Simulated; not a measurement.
System: LaBi$_{2}$O$_{4}$Cl, space group P4/mmm, 8 atoms in the cell.

```cif
data_structure
_symmetry_space_group_name_H-M 'P4/mmm'
_symmetry_Int_Tables_number 123
_cell_length_a 3.9889
_cell_length_b 3.9889
_cell_length_c 9.3332
_cell_angle_alpha 90.000
_cell_angle_beta 90.000
_cell_angle_gamma 90.000
_cell_volume 148.50
loop_
_atom_site_label
_atom_site_type_symbol
_atom_site_symmetry_multiplicity
_atom_site_Wyckoff_symbol
_atom_site_fract_x
_atom_site_fract_y
_atom_site_fract_z
_atom_site_occupancy
Bi1 Bi 2 h 0.50000 0.50000 0.72162 1
La1 La 1 a 0.00000 0.00000 0.00000 1
Cl1 Cl 1 b 0.00000 0.00000 0.50000 1
O1 O 4 i 0.50000 0.00000 0.83834 1
```

PBEsol, built-in PAW, no spin polarisation, no spin-orbit coupling, 7×7×3 k mesh, 420 eV cutoff.

What does the calculation give for the electronic structure? The path is Γ–X–M–Γ–Z–R–A–Z|X–R|M–A.

The bands leave a gap. The gap along this path is 1.25 eV and indirect, from the valence-band top at R to the conduction-band bottom at Γ; the smallest direct gap is 1.60 eV, at Γ. The top valence level at R is a single band, not degenerate (spin aside). The top valence band spans 0.5 eV and the lowest conduction band 3.0 eV. The direct gaps are 4.23 eV at A, 3.48 eV at X and 3.82 eV at R.

Spin-orbit coupling is left out, which matters for Bi. The PAW data sets were made with another functional. Semilocal functionals put the empty 4f levels of La too low. The cell is at −4 GPa in this functional. The cell is a database's computed one.

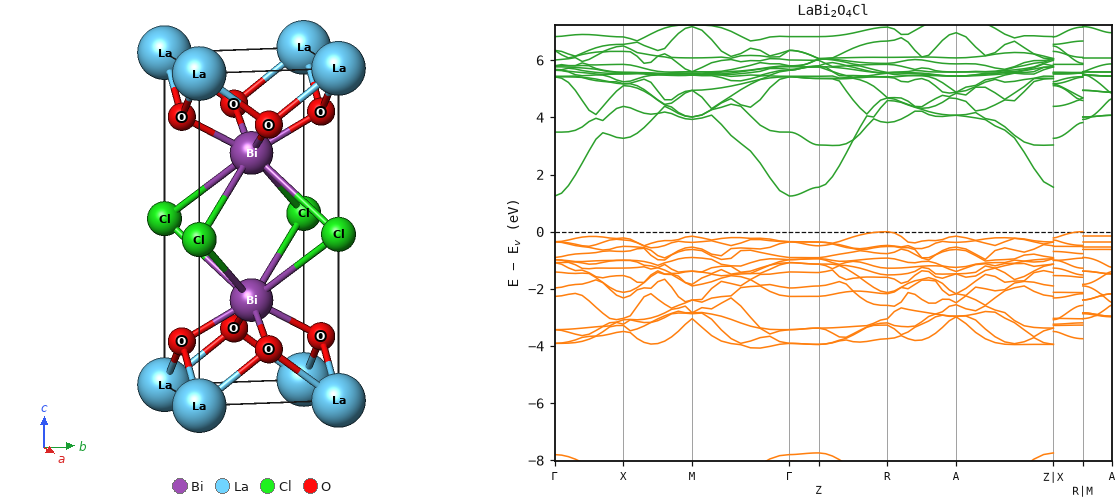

Band structure, beside the structure. Energies are counted from the top of the valence band.

Cost: the PBEsol band structure behind this (8 atoms in its input) took 15 s of wall time on 4 threads of Arm Neoverse V1, with a peak memory of 0.71 GiB. Launch command: `dft run input.yaml --threads 4 --pin off --max-ram 11264MiB --backend cpu --events-out ev --progress --plain --runs-dir out`. The host was shared, and the program was a development build.
